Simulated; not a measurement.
## Energy of SnO2 along a shift of atoms along one path

System: SnO2 (C2/c, 6 atoms in the cell).
Method: DFT r2SCAN, scalar-relativistic, plane waves, PAW, no spin polarisation.

The 5 runs differ only in the geometry, by a shift of atoms along one path in a fixed cell. The shift s is measured from run 3: Sn2 moves along the Cartesian direction (0.71, 0.71, 0.00), and Sn1, O3, O4, O5 and O6 with it in fixed proportion. The structure derives from a Materials Project entry.

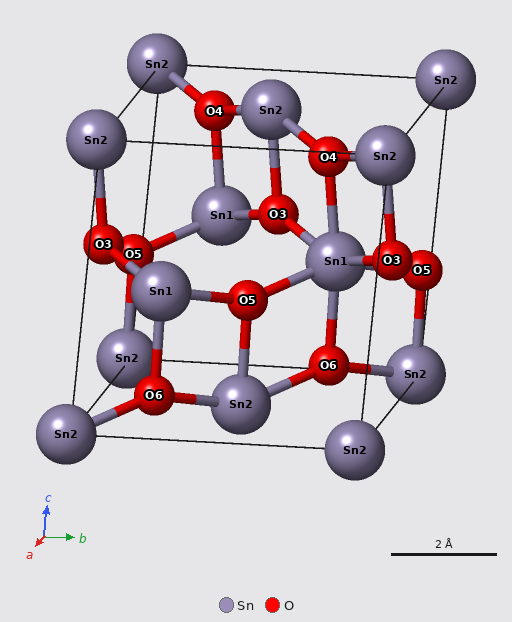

Figure 1. The structure of run 3 (ball-and-stick view of the cell 2 times as large as that of the calculation, set on its symmetry axes, seen slightly off an axis; atoms are numbered from 1 in the order of the input). An atom can appear more than once, as a periodic image.

### Input of run 3
```yaml
crystal:
  lattice:
    - [-1.9995434675, 1.9995434675, 5.1020851542]
    - [1.9995434675, -1.9995434675, 5.1020851542]
    - [1.9995434675, 1.9995434675, -5.1020851542]
  atoms:
    - { symbol: Sn, position: [0.7632612792, 0.2632612792, 0.5265225585] }
    - { symbol: Sn, position: [-0.0132612792, -0.0132612792, -0.0265225585] }
    - { symbol: O, position: [0.8109274961, 0.8035433283, 0.0217381686] }
    - { symbol: O, position: [0.9390725039, 0.4464566717, 0.4782618314] }
    - { symbol: O, position: [0.2108106725, 0.2181948403, 0.0217381686] }
    - { symbol: O, position: [0.5391893275, 0.0318051597, 0.4782618314] }
basis:
  ecutwfc: 500
kpoints:
  mp_grid: { grid: [10, 10, 10] }
hamiltonian:
  xc: r2scan
scf:
  occupations: { method: gaussian, width: 0.05 }
output:
  forces: true
  stress: true
  eigenvalues: true
```

Command:
```bash
dft run input.yaml --threads 2 --pin off --max-ram 5120MiB --backend cpu --events-out ev --progress --plain --runs-dir out
```

Run 4 differs from it as follows:
```diff
-    - { symbol: Sn, position: [0.7632612792, 0.2632612792, 0.5265225585] }
-    - { symbol: Sn, position: [-0.0132612792, -0.0132612792, -0.0265225585] }
-    - { symbol: O, position: [0.8109274961, 0.8035433283, 0.0217381686] }
-    - { symbol: O, position: [0.9390725039, 0.4464566717, 0.4782618314] }
-    - { symbol: O, position: [0.2108106725, 0.2181948403, 0.0217381686] }
-    - { symbol: O, position: [0.5391893275, 0.0318051597, 0.4782618314] }
+    - { symbol: Sn, position: [0.7588408528, 0.2588408528, 0.5176817057] }
+    - { symbol: Sn, position: [-0.0088408528, -0.0088408528, -0.0176817057] }
+    - { symbol: O, position: [0.8060737734, 0.8011509948, 0.0144921124] }
+    - { symbol: O, position: [0.9439262266, 0.4488490052, 0.4855078876] }
+    - { symbol: O, position: [0.208418339, 0.2133411176, 0.0144921124] }
+    - { symbol: O, position: [0.541581661, 0.0366588824, 0.4855078876] }
```

### Results, with one run withheld

```csv
run,shift s of Sn2 (Å),"free energy per atom, from the lowest run given (meV)",pressure (GPa),gap on the mesh (eV),force along the path (eV/Å)
1,−0.1000,52.21,−0.01,2.06,4.426
2,−0.0750,35.13,−0.02,2.12,3.773
3,0.0000,0.00,−0.01,2.25,1.860
4,0.0250,?,?,?,?
5,0.1750,9.06,−0.01,2.21,−2.490
```

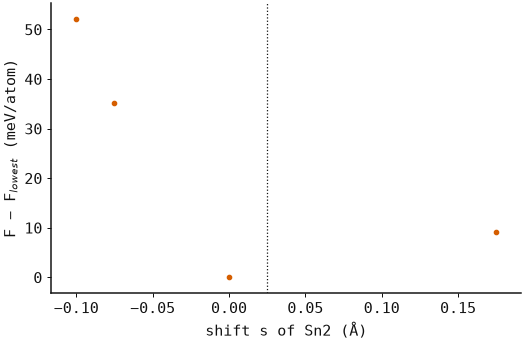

Figure 2. Free energy per atom of the runs given; the dotted line marks run 4.

What should run 4 give?

A quadratic polynomial in the coordinate, fitted to the 4 runs given, misses them by at most 0.07 meV per atom. With x = s − 0.0000, it reads F = −0.025709 − 313.21 x + 2086.5 x² (meV per atom). At run 4 it gives −6.55 meV per atom, and the run itself gives −6.45. The slope of the fit gives a force −dF/ds of 1.253 eV/Å along the path (summed over the atoms that move), and the printed forces give 1.237 eV/Å. The fit has its minimum at s = 0.0751 Å. The gap on the mesh lies between 2.06 eV (run 1) and 2.29 eV (run 4); run 4 has 2.29 eV. These are gaps of this functional on this mesh, which can miss the band edges; they aren't the measured gap.

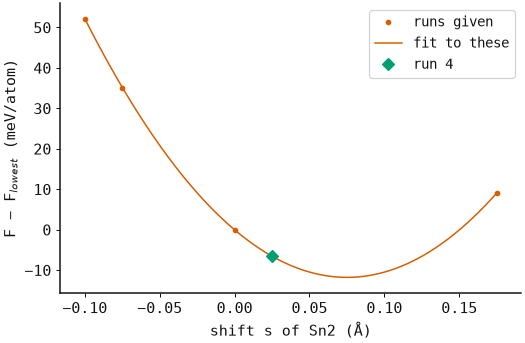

Figure 3. The fit and the withheld run.

### Output, shortened to warnings, some set-up lines, iterations and results (run 4)
```
Basis set: ecut = 500 eV, 2091 PW (Γ), FFT grids on a1+a3, a2+a3, a3, exchange–correlation on 120×120×180 points (64 copies of the dense FFT grid, shifted against one another)
Symmetry: 4 space group operations
k-points: 282 of 1000
Initial density: superposition of atomic densities (neutral atoms: chi_scale 0, normalization atom), corrected by the library's trained network
[...]
SCF iter   1: F=—  HF=-14351.774718 eV  |F-HF|=—  |Δ(HF+E_count)|=         —  Δρ=1.10e-2  dr2=7.43e-2  dr2_τ=2.76e-1  ethr=1.77e-3  ⟨swp⟩=6.1  Hψ=39827  notcnv=0  defer=26
SCF iter   2: F=—  HF=-14351.882809 eV  |F-HF|=—  |Δ(HF+E_count)|=   1.08e-1  Δρ=6.24e-3  dr2=1.64e-2  dr2_τ=1.45e-3  ethr=1.43e-4  ⟨swp⟩=2.2  Hψ=17000  notcnv=0  defer=532
SCF iter   3: F=—  HF=-14351.882567 eV  |F-HF|=—  |Δ(HF+E_count)|=   2.42e-4  Δρ=1.32e-3  dr2=1.20e-3  dr2_τ=1.52e-4  ethr=3.16e-5  ⟨swp⟩=1.0  Hψ=8492  notcnv=0  defer=250
SCF iter   4: F=—  HF=-14351.882551 eV  |F-HF|=—  |Δ(HF+E_count)|=   1.59e-5  Δρ=3.02e-4  dr2=6.14e-5  dr2_τ=5.58e-6  ethr=2.31e-6  ⟨swp⟩=2.1  Hψ=12344  notcnv=0  defer=250
SCF iter   5: F=—  HF=-14351.882556 eV  |F-HF|=—  |Δ(HF+E_count)|=   5.63e-6  Δρ=1.06e-4  dr2=1.19e-5  dr2_τ=5.44e-7  ethr=1.18e-7  ⟨swp⟩=2.0  Hψ=12679  notcnv=0  defer=250
SCF iter   6: F=—  HF=-14351.882554 eV  |F-HF|=—  |Δ(HF+E_count)|=   1.97e-6  Δρ=4.19e-5  dr2=1.55e-6  dr2_τ=6.64e-8  ethr=2.29e-8  ⟨swp⟩=3.0  Hψ=16397  notcnv=0  defer=250
SCF iter   7: F=-14351.882554 eV  HF=-14351.882554 eV  |F-HF|=1.30e-8  |Δ(HF+E_count)|=   1.97e-7  Δρ=7.39e-6  dr2=4.66e-8  dr2_τ=2.99e-9  ethr=1.92e-10  ⟨swp⟩=8.5  Hψ=45467  …
SCF 1 converged in 7 iterations: F = -14351.882554 eV  dr2 = 4.66e-8
SCF converged after 7 iterations
Free energy (F): -14351.882554 eV
Harris-Foulkes:  -14351.882554 eV  (|F-HF|=1.30e-8)
Internal energy: -14351.882554 eV  (E = F + TS)
E sigma→0 (E₀):  -14351.882554 eV
Fermi energy:    7.795451 eV
--- Per-component energies (eV) ---
  E_band       = -257.592682
  E_kinetic    = 1085.102851
  E_local      = -3556.104302  (includes V_loc(G=0)·N_el)
  E_nonlocal   = 131.528342
  E_hartree    = 1790.950113
  E_xc         = -1035.311524
  E_vxc        = -622.365435  (∫ρ·V_xc dr)
  E_paw        = -8986.108427  (= ΣΔE_a)
  E_vpaw       = -917.255674  (= ΣTr[D̂ρ^β])
  E_aug_tail   = 0.003998  (compensation charges beyond the density's cutoff)
  E_vtau       = 39.590660  (kinetic-family band-sum trace: ∫τ·v_τ [+ j·A + Jᵃ·Aᵃ] dr)
  E_ewald      = -3783.286481
  E_core_change = 1.342876  (= ΣΔE_core)
  E_smearing   = -0.000000  (= −TS)
  E_closure    = -0.000000  (closes the sum)
  Σ components = -14351.882554   (vs F -14351.882554, Δ=0.00e0)
--- Forces (eV/Å), atoms counted from 1 ---
  atom   1  Sn    -0.36350805    -0.36350805    -0.00000000
  atom   2  Sn     0.36350805     0.36350805     0.00000000
  atom   3  O     -0.02590550    -0.05432473     0.02115580
  atom   4  O      0.02590550     0.05432473    -0.02115580
  atom   5  O     -0.05432473    -0.02590550    -0.02115580
  atom   6  O      0.05432473     0.02590550     0.02115580
  max |Σ_I F_I| component: 1.39e-17 eV/Å
--- Stress (GPa, compression-positive) ---
        0.057169      -0.151873       1.952164
       -0.151873       0.057169      -1.952164
        1.952164      -1.952164      -0.109818
  P = ⅓ Tr σ = 0.0015 GPa (0.015 kbar)
```

Time and hardware: 5 timed runs behind this (r2SCAN single point; inputs of 6 atoms) took 19 to 20 s of wall time each (median 19 s), on 2 threads of Intel Xeon 6975P-C (Granite Rapids). The hosts were shared with other jobs. The program was a development build.
